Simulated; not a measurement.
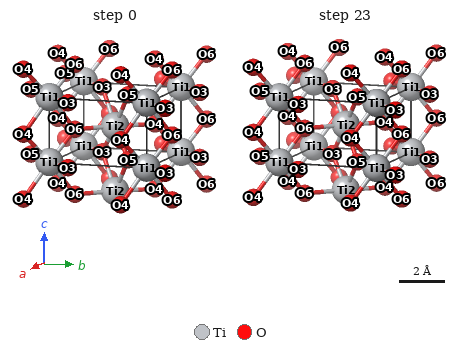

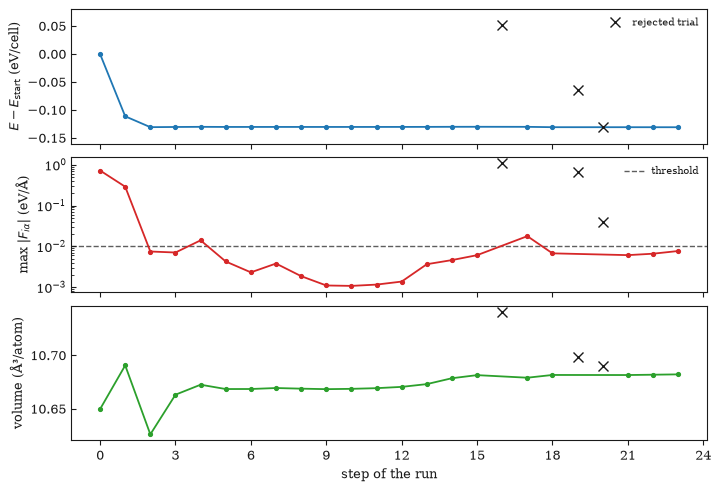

First and last geometry of a relaxation of solid TiO$_{2}$ (set up in P1), with the history of the run. Style: ball-and-stick. Shown: the cell of the calculation, slightly off an axis.

Case: all atoms moved at random, sigma 0.05 Å for each component; relaxed back.

All numbers below come from DFT PBE, scalar-relativistic, plane waves, PAW. (plane-wave cutoff 420 eV; k-point mesh 6 × 6 × 8; occupations gaussian; smearing width 0.05 eV; no spin polarisation; cell and atoms relaxed; force threshold 0.01 eV/Å; at most 80 steps)

**What do the curves and the structures tell?**

The run was cut off at its time limit before it had confirmed the relaxation, so the last structure need not be the relaxed one. The largest move relative to the cell is that of O5, 0.10 Å roughly along [0 −1 −3]. By element the largest moves are O 0.10 Å, Ti 0.07 Å. The volume changes by +0.3 %, with a 4.643 → 4.653 Å (+0.2 %), b unchanged at 4.643 Å, c 2.964 → 2.967 Å (+0.1 %). Some distances before and after: Ti2–O3 2.060 → 1.924 Å, Ti2–O5 1.875 → 1.998 Å, Ti2–O5 (another image) 2.080 → 1.982 Å, Ti2–O6 1.981 → 2.072 Å. Bond angles that change, for instance: O3–Ti2–O5 87.8° → 81.1°, Ti1–O3–Ti2 134.8° → 129.1°, O5–Ti1–O6 87.2° → 92.9°. The space group stays P1 (No. 1). The energy falls by 0.131 eV per cell of the calculation in 20 accepted moves (23 points after the start). Largest force component: 0.72 eV/Å at the start, 0.0077 eV/Å at the end. Pressure: 0.86 GPa at the start and −0.03 GPa at the end. The line search rejected the trial steps at points 16, 19, 20 of the run, counted from 0. The run took 7.9 min on 1 thread of Intel(R) Xeon(R) 6975P-C (Granite Rapids) (shared host), peak memory 0.54 GiB.
